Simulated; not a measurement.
System: AlIr (space group Pm-3m).

How it was computed, with an electronic-structure code: plane-wave DFT, no spin polarisation; energies at scaled volumes of the given cell, shape and fractions fixed, counted from the fit's minimum, third-order Birch-Murnaghan fit. All runs: no spin polarisation.

- occupations: Fermi–Dirac
- smearing width: 0.05 eV
- potentials: built-in PAW

Settings that differ: HSE06: density cutoff 1680 eV, wave cutoff 420 eV, k mesh 6×6×6; LDA: density cutoff 1680 eV, wave cutoff 420 eV, k mesh 9×9×9; r2SCAN: density cutoff 2000 eV, wave cutoff 500 eV, k mesh 9×9×9.

Predict the energy against volume, with one curve for each functional. The cases: HSE06; LDA; r2SCAN.

The fitted equilibrium volumes, smallest first, are LDA 13.080, HSE06 13.323, r2SCAN 13.394 Å³/atom. The fitted bulk moduli, smallest first, are r2SCAN 251.1, HSE06 255.2, LDA 258.8 GPa.

HSE06:
```tsv
volume (Å³/atom)	energy (meV/atom)
12.62	32.54
12.89	11.94
13.16	1.67
13.43	0.62
13.70	7.87
13.96	22.51
14.23	43.75
```

LDA:
```tsv
volume (Å³/atom)	energy (meV/atom)
12.62	13.89
12.89	2.30
13.16	0.37
13.43	7.08
13.70	21.46
13.96	42.71
14.23	70.04
```

r2SCAN:
```tsv
volume (Å³/atom)	energy (meV/atom)
12.62	39.05
12.89	16.00
13.16	3.37
13.43	0.06
13.70	5.08
13.96	17.56
14.23	36.70
```

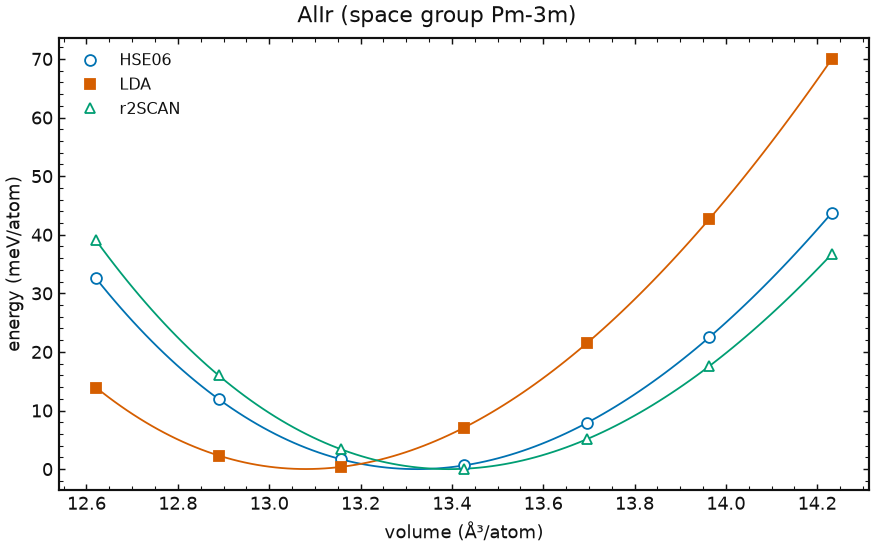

Limits of the calculation: coarse k mesh (HSE06).

Cost: 24 timed runs behind this (inputs of 2 atoms) took 0.95 s to 1.8 min of wall time each (median 2.2 s), on 1 to 2 threads of AMD EPYC 7R13 (Zen 3) or Intel Xeon at 2.3 GHz, plus one NVIDIA H100 GPU for 7 of the runs. Among them: LDA single point (7 runs), 0.95 to 1.1 s each on one thread; HSE06 equation of state, 1.8 min on 2 threads. Each time covers all that its run computed. The hosts were shared, so the times are rough. The program was a development build.
